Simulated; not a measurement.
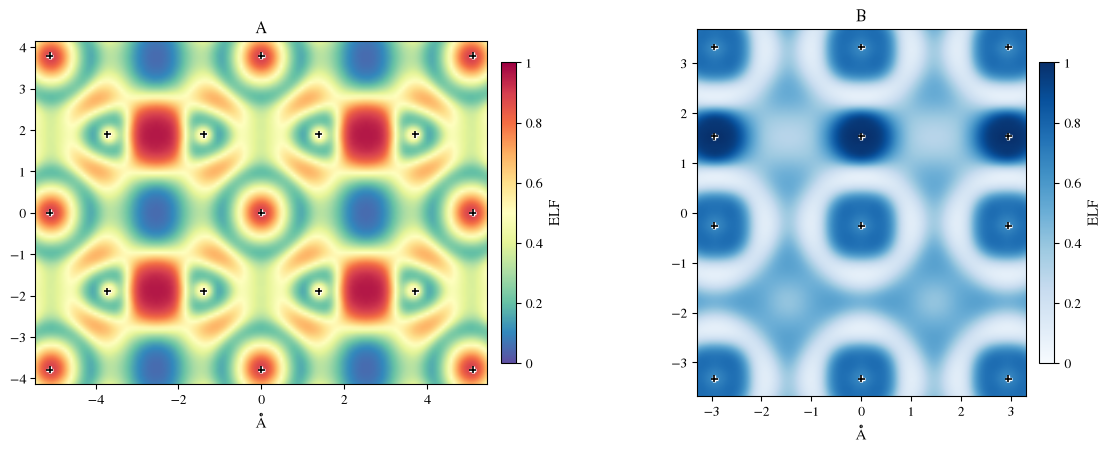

The ELF of 2 systems, each on a plane through atoms (crosses mark nuclei in the plane).

Method: DFT PBEsol, scalar-relativistic, plane waves, PAW.

System 1: FeSi2, the (110) plane of the conventional cell. Space group P4/mmm; computed without spin polarisation.

System 2: V2H, the (101) plane of the conventional cell. Space group C2/m; changed on purpose from its base cell (volume × 1.03, shape and atoms relaxed); computed pressure about −6 GPa in this cell; computed without spin polarisation.

```
V H
1.0
     4.42237    0.00000   -0.06359
     0.00000    2.94888    0.00000
    -0.48711    0.00000    4.41787
V H
4 2
Direct
  0.27042 0.50000 0.73155
  0.77042 0.00000 0.73155
  0.22958 0.00000 0.26845
  0.72958 0.50000 0.26845
  0.00000 0.50000 0.00000
  0.50000 0.00000 0.00000
```

Match each panel to its system.

Answer. Panel A is system 1, FeSi2: the plane holds Fe and Si. Si–Si (2.33 Å): the ELF peaks at about 0.95 between the atoms. Panel B is system 2, V2H: the plane holds V and H. V–H (1.79 Å): the ELF climbs to about 1 towards the hydrogen.

Wall time of the runs with 3 atoms in the input: PBEsol cell relaxation, 50 s; PBEsol fixed-volume relaxation, 1.9 min. They ran on one thread of Arm Neoverse V1. The times give a sense of scale, and aren't a controlled comparison. The hosts were shared, and the program was a development build.
